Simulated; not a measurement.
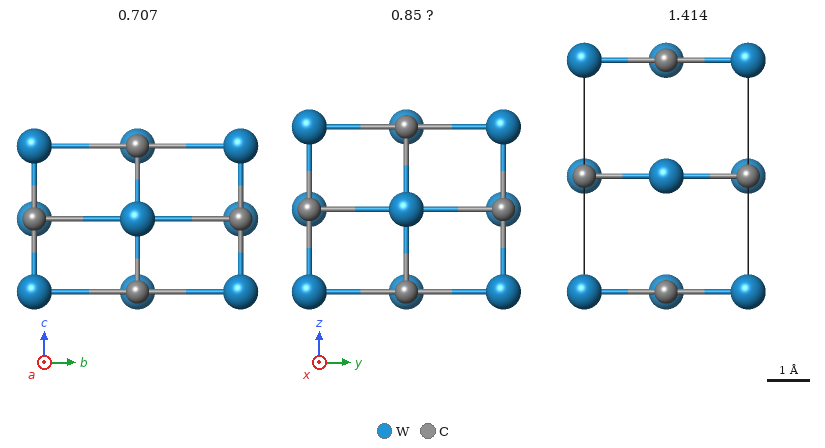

A crystal of WC (Fm-3m): the ratio of the cell's length along z to its lengths across, counted as 1 for the reference, is changed at fixed volume (a tetragonal or Bain path), with the atoms kept at their fractional coordinates. x, y and z are the Cartesian axes of the input. The picture is a ball-and-stick view of the conventional cell (4 times the calculation's cell), seen along the a axis. Lengths and directions refer to the drawn axes.

These are results of an electronic-structure code, DFT PBE, scalar-relativistic, plane waves, PAW, not measurements. (plane-wave cutoff 420 eV; k-point mesh 20 × 20 × 20; occupations gaussian; smearing width 0.15 eV; no spin polarisation). Energies (free energies at the smearing named) are counted from the cell as listed in its source, which wasn't relaxed.

```csv
axial ratio over its reference value,E − E(ref) (meV/atom)
0.707,2238
0.780,1038
0.850,?
1.000,0
1.200,319
1.414,1061
```

Question: Estimate the missing energy from the other rows, and compare with the calculation.

Answer: A straight line between the two neighbours gives 708 meV/atom. A cubic through the four nearest rows (0.707, 0.780, 1.000, 1.200) gives, with Lagrange weights, (−0.3485)(2238) + (1.1130)(1038) + (0.2718)(0) + (−0.0363)(319) = 364 meV/atom. The calculation gives 398 meV/atom, so the cubic is 34 meV/atom too low and the straight line 310 meV/atom too high, as the curve bends upwards here.

The whole profile:

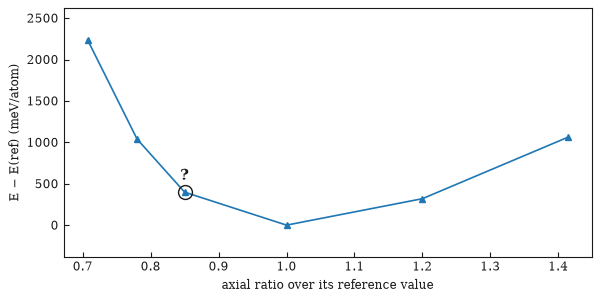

Cost: 6 of the runs behind this (PBE single point; inputs of 2 atoms) took 5.9 to 13 s of wall time each (median 9.9 s), on one thread (processor not recorded). The program was a development build.
